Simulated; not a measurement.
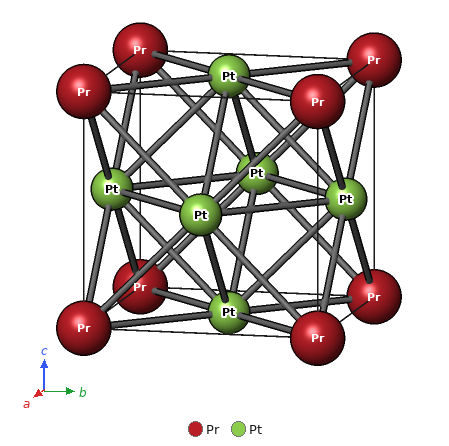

An orthographic ball-and-stick view of the structure, slightly off an axis. The conventional unit cell is outlined; an atom on or near a face, edge or corner is repeated at each equivalent position.

**What is the chemical formula?**

PrPt3. The cell holds 1 Pr, 3 Pt, counting shared atoms by their share.

**Structure type?**

Cu₃Au (L1₂) type.

**Is the bonded network molecular, chain-like, layered or three-dimensional?**

The bonds build a three-dimensional framework.

The structure comes from a structure listed in the Materials Project. Earlier steps of the study may have refined or changed the cell and positions. It was run through an electronic-structure code as a DFT input.

Time and hardware: the run behind this (4 atoms in its input) needed 61 s of wall time on 2 threads of Intel Xeon Platinum 8559C (Emerald Rapids), with a peak memory of 0.94 GiB. The host was shared, and the program was a development build.
